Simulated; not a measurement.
Consider Os.

Input

```
crystal:
  lattice:
    - [2.7341, 0.0, 0.0]
    - [-1.36705, 2.3678000565, 0.0]
    - [0.0, 0.0, 4.3197]
  atoms:
    - { symbol: Os, position: [0.6666666667, 0.3333333333, 0.75] }
    - { symbol: Os, position: [0.3333333333, 0.6666666667, 0.25] }
hamiltonian:
  xc: pbesol
  pseudopotentials: { kind: paw }
kpoints:
  mp_grid: { grid: [11, 11, 6] }
  band_path:
    path:
      - [[0.0, 0.0, 0.0], [0.5, 0.0, 0.0], [0.3333333333, 0.3333333333, 0.0], [0.0, 0.0, 0.0], [0.0, 0.0, 0.5], [0.5, 0.0, 0.5], [0.3333333333, 0.3333333333, 0.5], [0.0, 0.0, 0.5]]
      - [[0.5, 0.0, 0.5], [0.5, 0.0, 0.0]]
      - [[0.3333333333, 0.3333333333, 0.0], [0.3333333333, 0.3333333333, 0.5]]
    npoints: 14
scf:
  occupations: { method: fermi_dirac, width: 0.05 }
  n_extra_bands: 6
output:
  forces: true
  stress: true
  eigenvalues: true
  fatbands: true
  write_density: true
  write_potential: true
  elf: true
  volumetric_format: npy
```

Command:

```sh
dft run input.yaml --threads 2 --pin off --max-ram 5632MiB --backend cpu --events-out ev --progress --plain --runs-dir out
```

Below, planes, directions and counts refer to the conventional cell (a = 2.73 Å, b = 2.73 Å, c = 4.32 Å, α = 90.00°, β = 90.00°, γ = 120.00°).

Space group P6₃/mmc; computed pressure about −3 GPa in this cell.

Level of theory: Kohn-Sham DFT of a periodic cell, PBEsol, built-in PAW.

### What will maps of the valence pseudo-density and electron localisation function show?

Os–Os (2.73 Å): the density is about 0.45 e/Å³ at the midpoint; the ELF is about 0.40 at the midpoint.

### Metal or insulator at this level of theory?

It has no gap at the Fermi level in this calculation.

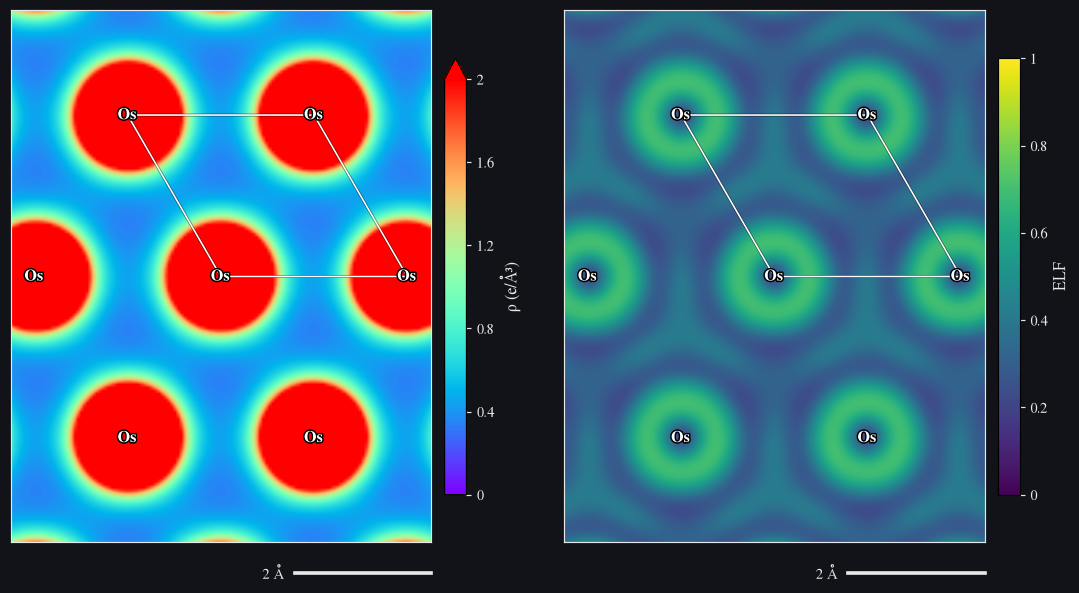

Computed valence pseudo-density and electron localisation function on the (001) plane of the conventional cell, in this order. 

In a PAW calculation such maps are meaningful between the atoms, not at the nuclei.

Timing: the PBEsol band structure behind this (2 atoms in its input) took 1.5 s (wall time) on 2 threads of Intel Xeon 6975P-C (Granite Rapids), with a peak memory of 0.38 GiB. The host was shared, and the program was a development build.
